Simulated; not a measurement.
```cif
data_structure
_symmetry_space_group_name_H-M 'P 1'
_symmetry_Int_Tables_number 1
_cell_length_a 3.1417
_cell_length_b 3.1417
_cell_length_c 4.8453
_cell_angle_alpha 90.000
_cell_angle_beta 90.000
_cell_angle_gamma 120.000
_cell_volume 41.42
loop_
_atom_site_label
_atom_site_type_symbol
_atom_site_fract_x
_atom_site_fract_y
_atom_site_fract_z
_atom_site_occupancy
Nb1 Nb 0.66667 0.33333 0.25352 1
Nb2 Nb 0.33333 0.66667 0.74648 1
N1 N 0.00000 0.00000 0.50000 1
```

Space group P-3m1; a structure from a database of computed crystals, not necessarily the ambient phase; started from the database_164 prototype, which need not be the ambient phase; computed without spin polarisation.

Method: DFT PBE, scalar-relativistic, plane waves, PAW.

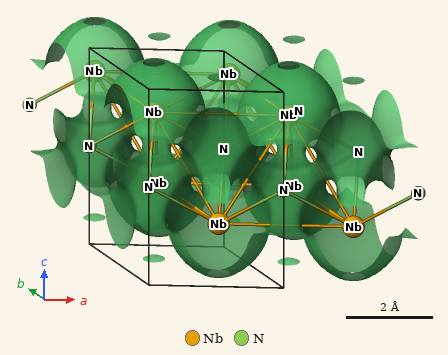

Nb2N. Isosurface of the valence pseudo-density at 0.3 e/Å³ (green), seen at an oblique angle. Sticks mark near contacts.

**How is the density connected at this value?**

At this value the density is joined into sheets; it holds about 85 % of the electrons treated as valence (semicore included). It bridges the shortest Nb–N (2.17 Å) contacts, where the density stays above the isovalue. It is pinched off along the shortest Nb–Nb (3.00 Å), Nb–Nb (3.05 Å) and Nb–Nb (3.14 Å) contacts. On the grid the lowest density along these lines, outside the cores, is 0.59 e/Å³ (Nb–N, 2.17 Å), 0.25 e/Å³ (Nb–Nb, 3.00 Å), 0.24 e/Å³ (Nb–Nb, 3.05 Å) and 0.21 e/Å³ (Nb–Nb, 3.14 Å).

The PBE cell relaxation behind this (3 atoms in its input) took 94 s of wall time on one thread of Arm Neoverse V2, with a peak memory of 0.53 GiB. Launch command: `dft run input.yaml --threads 1 --pin off --max-ram 2560MiB --backend cpu --events-out ev --progress --plain --runs-dir out`. The host was shared with other jobs. The program was a development build.
